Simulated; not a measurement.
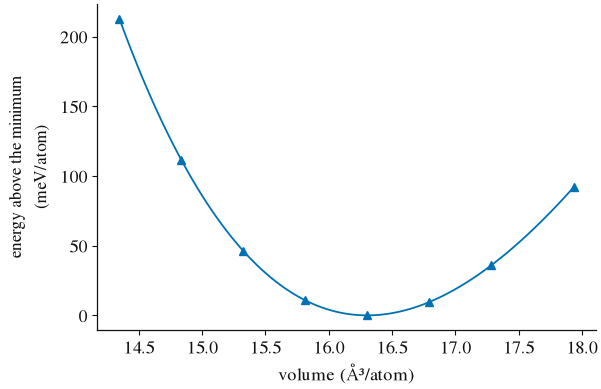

The figure shows the energy above the minimum against volume.

Calculation: third-order Birch-Murnaghan fit to density functional energies at scaled volumes of the given relaxed cell, shape and atoms relaxed at each volume (as far as symmetry leaves them free); energies count from the fitted minimum; plane waves with PAW datasets, Γ-centred k mesh. Level: r2SCAN, no spin polarisation.

For which of these solids was it computed?
A. SnPt₃, Pm-3m (No. 221)
B. TiB, Pnma (No. 62)
C. CdSe, F-43m (No. 216)
D. PIr₂, Fm-3m (No. 225)

A, SnPt₃: energy above the minimum from 0.0 meV/atom to 212.6 meV/atom, V0 16.3 Å³/atom, B0 221 GPa. The others give: PIr₂, energy above the minimum from 0.0 meV/atom to 247.4 meV/atom, V0 14.23 Å³/atom, B0 301 GPa; CdSe, energy above the minimum from 0.0 meV/atom to 84.6 meV/atom, V0 28.84 Å³/atom, B0 51.6 GPa; TiB, energy above the minimum from 0.0 meV/atom to 126.2 meV/atom, V0 10.59 Å³/atom, B0 214 GPa.

Cost: 32 of the runs behind this (inputs of 2 to 8 atoms) needed 7 s to 7.7 min of wall time each (median 27 s), on 1 to 2 threads of various Arm Neoverse and Intel Xeon processors. The hosts were shared, and the program was a development build.
